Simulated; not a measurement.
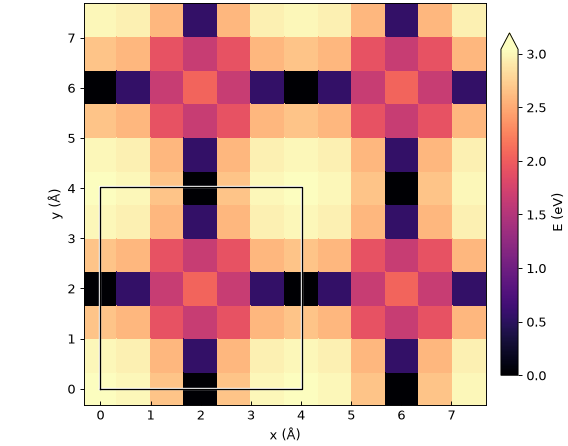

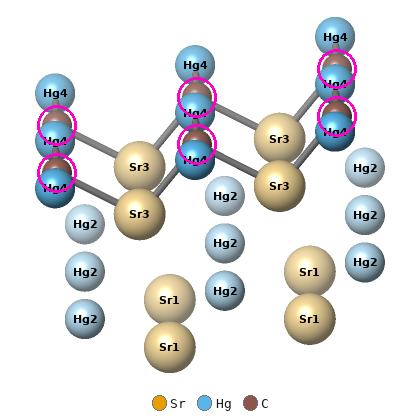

Energy landscape of C on a SrHg(100) slab cut from the Pm-3m phase (4 atoms of substrate and one adsorbate in a 1 × 1 cell). 
- One C atom a 1 × 1 cell is placed over a mesh of places on the rigid (1 0 0) surface, and only its height is relaxed.
- Places are given modulo a cell vector. The map is drawn in real space over the plane of the surface.
- Grid: 6 × 6 points.
- Energies: eV, counted from the lowest grid point.
- At some places the adsorbate sinks to or below the level of the top layer. With one adsorbate in each 1 × 1 cell, its nearest image is 4.0 Å away, so neighbouring adsorbates interact.
- Level of theory: DFT PBE, scalar-relativistic, plane waves, PAW.

Drawn: one coloured cell a grid point, the outline of one cell of the 2 × 2 shown, one colour for all values above the top of the scale. The second picture is the structure at the lowest point; rings mark the moved atoms.

### Describe this landscape.

The lowest grid point is at a place at or below the level of the top layer, (0/6, 3/6) of the cell vectors. The same energy is found at a place at or below the level of the top layer, (3/6, 0/6) of the cell vectors. The highest grid point, the top site over a surface Hg atom, (0/6, 0/6) of the cell vectors, lies 3.04 eV above the lowest. At the lowest point the adsorbate has 2 Hg at 2.02 Å as nearest neighbours, at the highest 1 Hg at 2.04 Å. Its relaxed height above the top atom is −0.25 Å at the lowest and 2.04 Å at the highest point.
